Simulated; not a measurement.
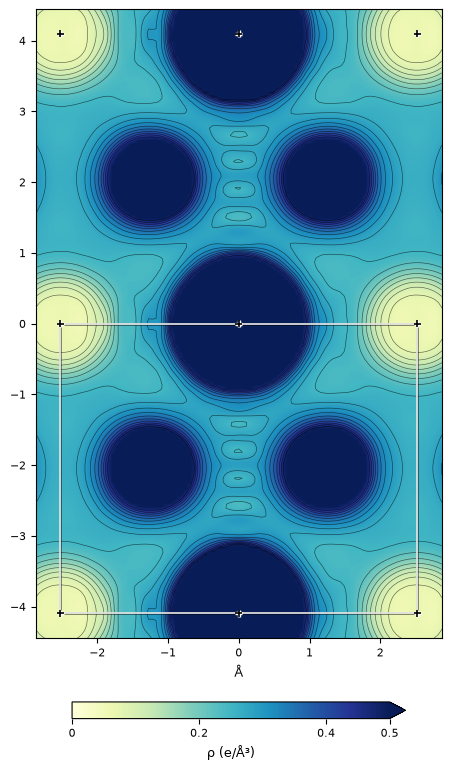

The valence pseudo-density on a plane through atoms (crosses mark nuclei in the plane).

Computed with DFT r2SCAN, scalar-relativistic, plane waves, PAW.

Candidates:
A. TiSi2, a = 3.53 Å, b = 13.51 Å, c = 3.56 Å, α = 90.00°, β = 90.00°, γ = 90.00°. Space group Cmcm; a cell that goes back to a database of computed crystals (as listed there, or changed since), not necessarily the ambient phase; computed without spin polarisation.
B. AlCu3, a = 5.04 Å, b = 5.04 Å, c = 4.10 Å, α = 90.00°, β = 90.00°, γ = 120.00°. Space group P6₃/mmc; a cell that goes back to a database of computed crystals (as listed there, or changed since), not necessarily the ambient phase; computed pressure about 12 GPa in this cell; computed without spin polarisation.
C. Re2C, a = 2.88 Å, b = 2.88 Å, c = 9.92 Å, α = 90.00°, β = 90.00°, γ = 120.00°. Space group P6₃/mmc; a structure from a database of computed crystals, not necessarily the ambient phase; changed on purpose from its base cell (volume × 1.03, shape and atoms relaxed); computed pressure about −12 GPa in this cell; computed without spin polarisation.

> Which system is this?

Candidate B: AlCu3 on the (100) plane of the conventional cell, which holds Al and Cu. Al–Cu (2.52 Å): ρ at the midpoint is about 0.3 e/Å³, with its minimum of 0.24 e/Å³ about 1.0 Å from Al.

Timing: 3 timed runs behind this (inputs of 6 to 8 atoms) took 85 s to 4.7 min of wall time each, on 1 to 2 threads of Arm Neoverse V2 or Intel Xeon at 2.5 GHz (Skylake/Cascade Lake). Of these: r2SCAN fixed-volume relaxation, 85 s on 2 threads; r2SCAN cell relaxation, 3.2 min on one thread. The times give a sense of scale, and aren't a controlled comparison. The hosts were shared, and the program was a development build.
